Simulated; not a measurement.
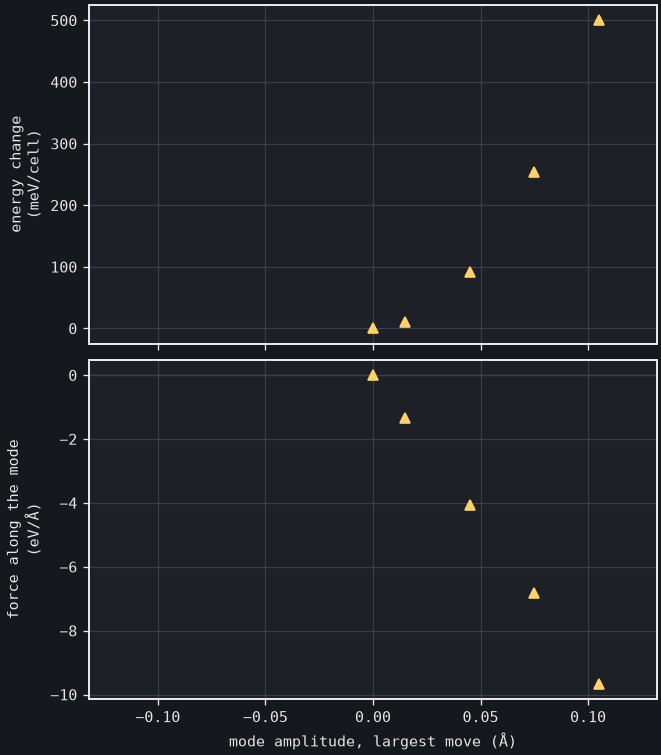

The picture above shows the energy change and force along the mode against mode amplitude for SiO₂, space group P6_422 (No. 181).

Structure:
```
CELL_PARAMETERS angstrom
5.05968 0.00000 0.00000
-2.52984 4.38181 0.00000
0.00000 0.00000 5.54109
ATOMIC_POSITIONS crystal
Si 0.00000 0.50000 0.33333
Si 0.50000 0.50000 0.66667
Si 0.50000 0.00000 0.00000
O 0.58350 0.79175 0.83333
O 0.79175 0.58350 0.50000
O 0.79175 0.20825 0.16667
O 0.41650 0.20825 0.83333
O 0.20825 0.41650 0.50000
O 0.20825 0.79175 0.16667
```

Displacement pattern for amplitude 1 (x, y, z for each atom, in the order of the cell):
```csv
atom,x,y,z
Si1,0.00,0.00,0.70
Si2,0.00,0.00,0.70
Si3,0.00,0.00,0.70
O4,-0.39,0.68,-0.62
O5,-0.79,0.00,-0.62
O6,0.39,0.68,-0.62
O7,0.39,-0.68,-0.62
O8,0.79,0.00,-0.62
O9,-0.39,-0.68,-0.62
```

Calculation: a normal mode of the cell frozen into a crystal at growing amplitude, by plane-wave density functional theory with PAW datasets, free energies less that of the undisturbed cell; scalar-relativistic. Level: r2SCAN, no spin polarisation.

```json
{"setting": "wave cutoff", "value": "500 eV"}
{"setting": "k mesh", "value": "6×6×4"}
{"setting": "occupations", "value": "Gaussian"}
{"setting": "smearing width", "value": "0.05 eV"}
{"setting": "k shift", "value": "(0, 0, 0) (mesh steps)"}
{"setting": "start", "value": "relaxed"}
```

The points at mode amplitude −0.09, −0.03, 0.06 and 0.12 follow from computed ones by symmetry.

The points at mode amplitude −0.120 Å, −0.090 Å, −0.060 Å, −0.030 Å, 0.030 Å, 0.060 Å, 0.090 Å and 0.120 Å are left out of the plot. What values does the calculation give there?

```tsv
mode amplitude, largest move (Å)	energy change (meV/cell)	force along the mode (eV/Å)
-0.120	656.3	11.1
-0.090	366.5	8.2
-0.060	162.0	5.4
-0.030	40.4	2.7
0.030	40.4	-2.7
0.060	162.0	-5.4
0.090	366.5	-8.2
0.120	656.3	-11.1
```

Time and hardware: 9 of the runs behind this (r2SCAN single point; inputs of 9 atoms) needed 4.7 to 6.9 s of wall time each (median 5.3 s), on 2 threads of Intel Xeon 6975P-C (Granite Rapids). Launch command: `dft run input.yaml --threads 2 --pin off --max-ram 5120MiB --backend cpu --events-out ev --progress --plain --runs-dir out`. The hosts were shared, and the program was a development build.
